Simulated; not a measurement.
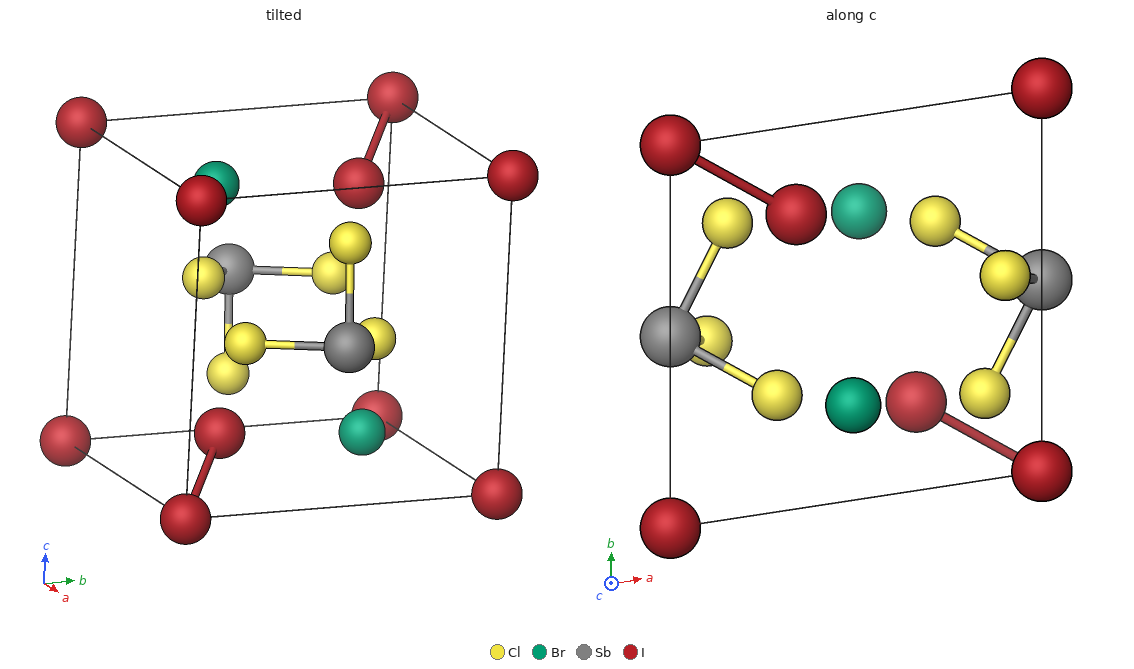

An orthographic ball-and-stick view of the structure, slightly off an axis and along the c axis. The conventional unit cell is outlined; an atom on or near a face, edge or corner is repeated at each equivalent position. Cell: a = 7.14 Å, b = 7.23 Å, c = 7.76 Å, α = 87.98°, β = 82.99°, γ = 81.13°.

Where the cell comes from: a structure as deposited in the Crystallography Open Database, scaled to 100.5 % of the listed volume. No relaxation was applied. It went into a calculation with the program.

**Describe the crystal.**

Chemical formula SbI3Br2Cl6. The symmetry is that of P-1 (No. 2), on a primitive triclinic lattice. Cell content: 1 Sb, 3 I, 2 Br, 6 Cl, that is 1 formula unit. The Cl atoms are each bonded to one Sb at about 2.4 Å. Br is surrounded by one I at about 2.5 Å. Sb is linked to six Cl in an octahedral arrangement at about 2.4 Å. I takes two kinds of site: 2i with one Br and one I in a bent arrangement (about 2.5 Å to Br, 2.9 Å to I); 1a with two I in a linear arrangement at about 2.9 Å. The bonds build separate SbCl6 and I3Br2 groups.

Method used: DFT, PAW plane waves, LDA, spin-orbit. It ran with a basis cut at 420 eV, Brillouin-zone sampling on a 3×3×3 mesh, Methfessel-Paxton smearing of 0.014 eV, no moments seeded, so the run stays non-magnetic, spinor wavefunctions.

**Classify it as metallic or gapped, with the value.**

A semiconductor at this level, with a gap of 0.95 eV on the k-mesh.

**List the Bader charges.**

Sb +2.11 e; I +0.12 to +0.46 e; Br -0.17 e; Cl -0.47 e.

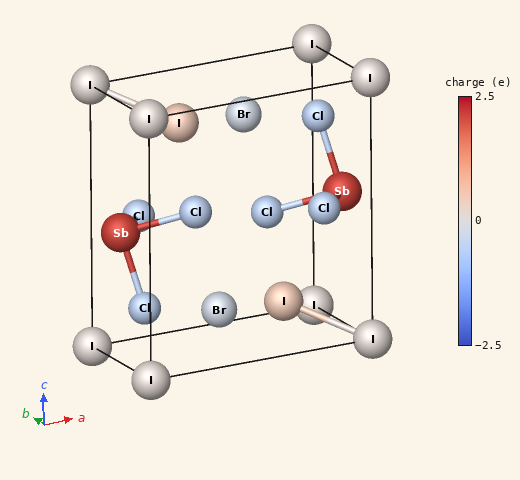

The atoms coloured by those charges. The run's cell of 12 atoms is drawn.

**Are forces and stress small enough to call this relaxed?**

No. The largest force is 0.54 eV/Å, on I. The pressure is -0.7 GPa, so the cell would contract.

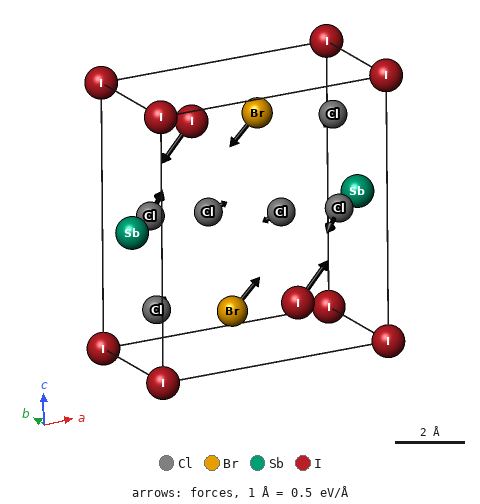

The forces as arrows. The run's cell of 12 atoms is drawn.

Time and hardware: the run behind this (12 atoms in its input) needed 64 s on 4 threads (processor not recorded). The program was a development build.
